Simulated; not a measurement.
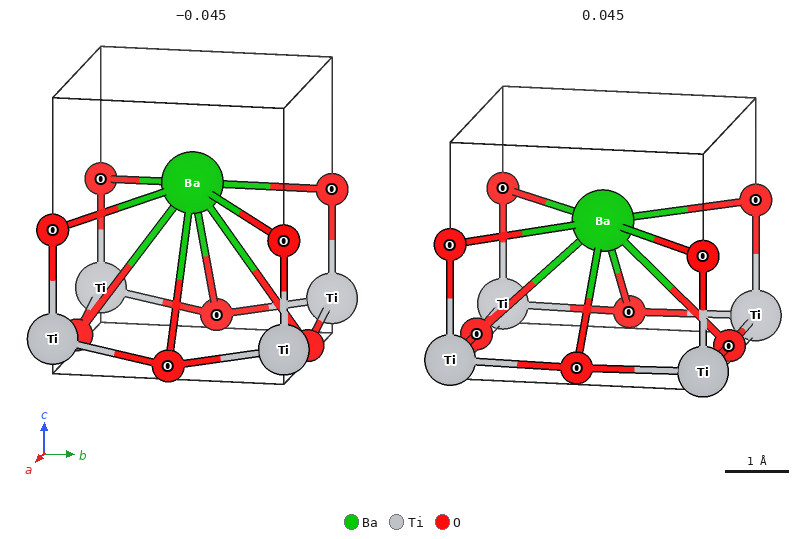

A crystal of BaTiO3 (set up in P4mm), under biaxial strain in the a–b plane (c and atoms relaxed), with energies (extrapolated to zero smearing) counted from the relaxed crystal, which is the row at zero. The picture shows the first and the last member. Style: ball-and-stick. Shown: the cell of the calculation, slightly off an axis.

Computed with an electronic-structure code: DFT PBEsol, scalar-relativistic, plane waves, PAW. Settings: plane-wave cutoff 420 eV; k-point mesh 8 × 8 × 8; occupations gaussian; smearing width 0.02 eV; no spin polarisation; force threshold 0.008 eV/Å.

```tsv
strain	energy (meV/atom)	a (Å)	c (Å)	band gap (eV)
−0.045	45.23	3.777	4.528	1.95
−0.03	?	?	?	?
−0.015	5.43	3.896	4.135	1.88
0.0	0.00	3.955	4.044	1.85
0.015	5.19	4.015	3.975	1.81
0.03	20.25	4.074	3.920	1.71
0.045	44.16	4.133	3.874	1.58
```

**One row is withheld. What does the calculation give there?**

A parabola through three neighbouring rows (−0.045, −0.015, 0.0) gives, with Lagrange weights, (0.3333)(45.23) + (1.0000)(5.43) + (−0.3333)(0.00) = 20.51 meV/atom. The calculation gives 21.51 meV/atom (a = 3.837 Å, c = 4.270 Å). The estimate is 1.00 meV/atom too low. For the gap a parabola through the rows −0.045, −0.015, 0.0 gives 1.91 eV, and the calculation 1.91 eV (semilocal gaps, lower than measured ones as a rule). From the first member to the last: O–Ti 2.741 → 1.979 Å, Ba–O 3.203 → 2.844 Å, Ba–O 2.708 → 2.923 Å. New near contacts form: O–Ti (2.74 → 1.98 Å).

The whole series:

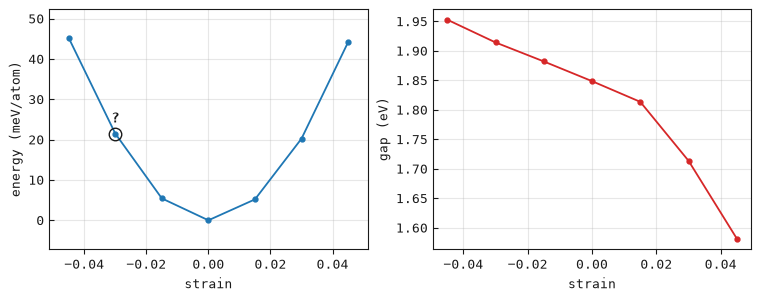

Wall times with 5 atoms in the input, where recorded: PBEsol single point, 5.8 s on one thread of Intel Xeon 6975P-C (Granite Rapids); PBEsol cell relaxation (6 runs), 2.7 to 4.6 min each on one thread of Intel Xeon Platinum 8259CL (Skylake/Cascade Lake). Launch command: `dft run input.yaml --threads 1 --pin off --max-ram 2560MiB --backend cpu --events-out ev --progress --plain --runs-dir out`. This isn't a like-for-like benchmark. The hosts were shared, and the program was a development build.
